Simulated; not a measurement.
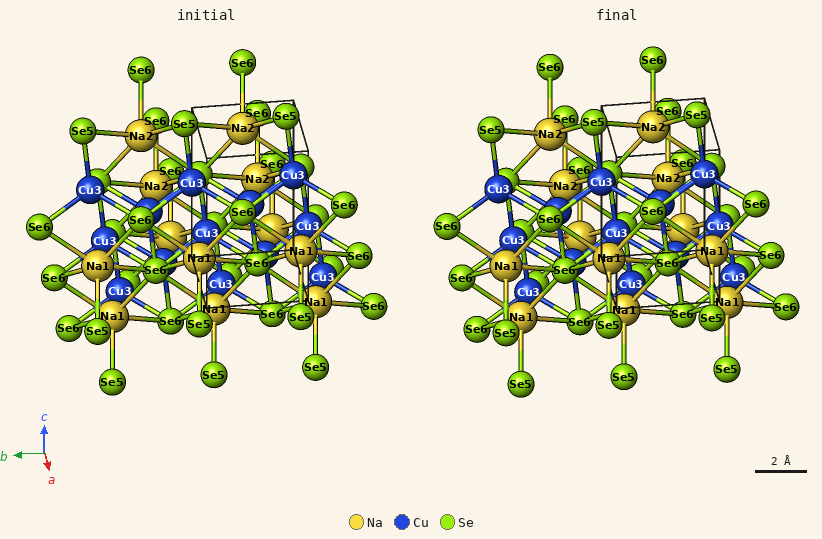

The structure of a crystal of NaCuSe (set up in P4/nmm) before (left) and after (right) a relaxation, at one scale.

Style: ball-and-stick. Shown: the cell of the calculation, repeated 2 × 2 × 1 with one cell outlined, from a free direction.

Theory: DFT PBE, scalar-relativistic, plane waves, PAW.

Input
```yaml
crystal:
  lattice:
    - [4.04521418, 0.0, 0.0]
    - [0.0, 4.04521418, 0.0]
    - [0.0, 0.0, 6.8053422]
  atoms:
    - { symbol: Na, position: [0.5, 0.0, 0.16253155] }
    - { symbol: Na, position: [0.0, 0.5, 0.83746845] }
    - { symbol: Cu, position: [0.0, 0.0, 0.5] }
    - { symbol: Cu, position: [0.5, 0.5, 0.5] }
    - { symbol: Se, position: [0.5, 0.0, 0.72371542] }
    - { symbol: Se, position: [0.0, 0.5, 0.27628455] }
basis:
  ecutwfc: 420
kpoints:
  mp_grid: { grid: [10, 10, 6] }
hamiltonian:
  xc: pbe
scf:
  occupations: { method: gaussian, width: 0.01 }
output:
  forces: true
  stress: true
  eigenvalues: true
relax:
  adjacent_minimum: "off"
  f_tol: 0.01
  max_steps: 80
  cell: { stress_tol: 0.05 }
```

Launched with:
```bash
dft run input.yaml --threads 1 --pin off --max-ram 2048MiB --backend cpu --events-out ev --progress --plain --runs-dir out
```

**Summarise the run.**

The energy falls by 4.4 meV per atom in 3 accepted moves (4 points after the start). Largest force component: 0.11 eV/Å at the start, 0.00018 eV/Å at the end. Pressure: 2.05 GPa at the start and −0.01 GPa at the end. At 1 point the geometry stayed and the basis and grid were re-selected for the new cell (energy shift of 0.2 meV per atom at most each time). The largest moves relative to the cell, 0.014 Å, are those of Se5 and Se6. Se6 goes along +c. By element the largest moves are Se 0.014 Å, Na 0.004 Å. Cu stays in place. Cell: a = b 4.045 → 4.100 Å (+1.4 %), c 6.805 → 6.896 Å (+1.3 %). Volume +4.1 %. Some distances before and after: Na1–Se5 2.986 → 3.044 Å, Na1–Se6 2.963 → 3.006 Å, Cu3–Se5 2.532 → 2.557 Å. The space group stays P4/nmm (No. 129).

The PBE cell relaxation behind this (6 atoms in its input) took 2.7 min on one thread of Arm Neoverse V2. The host was shared, so the time is rough. The program was a development build.
